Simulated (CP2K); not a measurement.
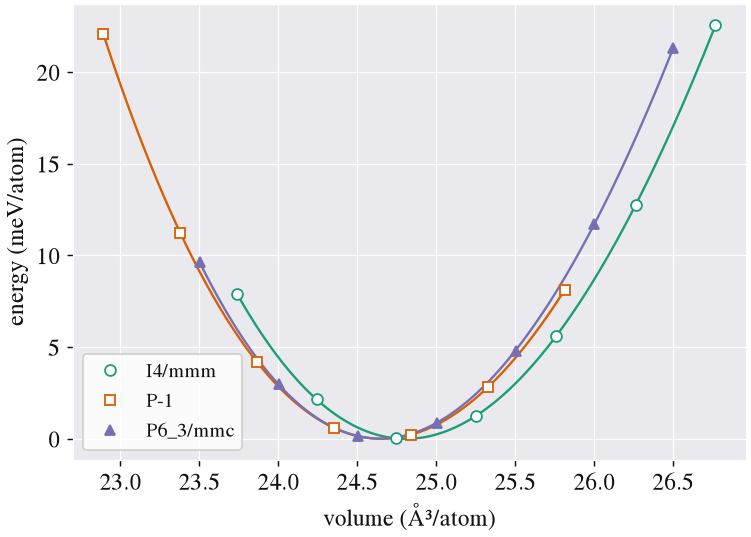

Caption: Energy against volume, with one curve for each structure, for Sc. Each energy curve has its own zero, so the curves don't rank the structures.

Settings that differ: I4/mmm: k mesh 10×10×10; P-1: k mesh 10×10×10; P6_3/mmc: k mesh 9×9×5.

The fitted equilibrium volumes, smallest first, are P6_3/mmc 24.645, P-1 24.654, I4/mmm 24.808 Å³/atom. The fitted bulk moduli, smallest first, are P-1 50.8, I4/mmm 51.8, P6_3/mmc 54.3 GPa.

Computed with CP2K 2026.2: DFT in Gaussian orbitals with a plane-wave density, no spin polarisation; energies at scaled volumes of the given cell, shape and fractions fixed, counted from the fit's minimum, third-order Birch-Murnaghan fit. Level: PBE.

```json
{"setting": "occupations", "value": "Fermi–Dirac"}
{"setting": "smearing width", "value": "0.05 eV"}
{"setting": "potentials", "value": "GTH PBE with UZH TZVP basis"}
{"setting": "density cutoff", "value": "6123 eV"}
```

Keep in mind: the atomic fractions, and in a volume scan the shape, are frozen while scaling, which makes layered, chain and framework solids too stiff.

Time and hardware: 3 timed runs behind this (PBE equation of state) took 6.8 to 11 min of wall time each, on one thread of Arm Neoverse V1. The hosts were shared with other jobs, which can slow a run.
